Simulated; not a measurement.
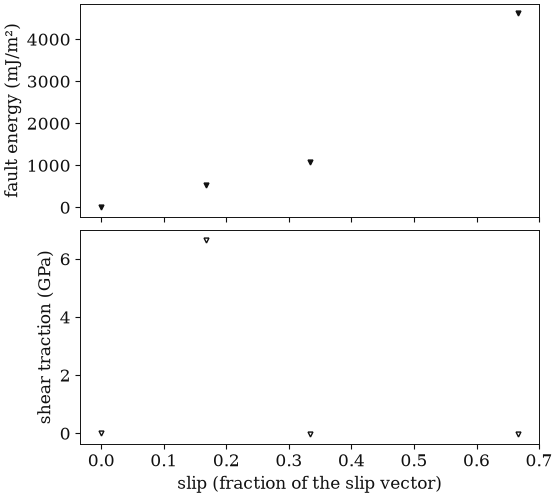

The plot gives the computed fault energy and shear traction against slip for Ta₂C, space group P-3m1 (No. 164).

Starting cell:
```xyz
6
Lattice="-3.1102 0.0000 0.0000 -1.5551 -2.6935 0.0000 0.0000 0.0000 9.8846" Properties=species:S:1:pos:R:3 pbc="T T T"
Ta   -1.5551   -0.8978    8.6666
Ta   -1.5551   -0.8978    3.7243
Ta   -3.1102   -1.7957    1.2180
Ta   -3.1102   -1.7957    6.1603
C    -1.5551   -2.6935    7.4134
C    -1.5551   -2.6935    2.4711
```

Method: rigid slide of a crystal across a plane by tilting cell vector c, one fault a cell, unrelaxed, by plane-wave density functional theory with PAW datasets, free energies less that of the undisturbed cell; scalar-relativistic. Level: r2SCAN, no spin polarisation.

- wave cutoff: 500 eV
- k mesh: 17×17×5
- occupations: Gaussian
- smearing width: 0.15 eV
- k shift: (0, 0, 0) (mesh steps)
- start: relaxed
- height of the cut: 0 (fraction of cell vector c)
- slip vector: (1, 1) (multiples of cell vectors a and b)

The point at slip 0.5000 is left out of the plot. What does the calculation give there?

| slip (fraction of the slip vector) | fault energy (mJ/m²) | shear traction (GPa) |
| --- | --- | --- |
| 0.5000 | 2065.1 | 31.79 |

Run times: 5 of the runs behind this (r2SCAN single point; inputs of 6 atoms) took 45 s to 2 min of wall time each (median 1.9 min), on 2 threads of Intel Xeon at 2.5 GHz (Skylake/Cascade Lake). Launch command: `dft run input.yaml --threads 2 --pin off --max-ram 5120MiB --backend cpu --events-out ev --progress --plain --runs-dir out`. The hosts were shared with other jobs. The program was a development build.
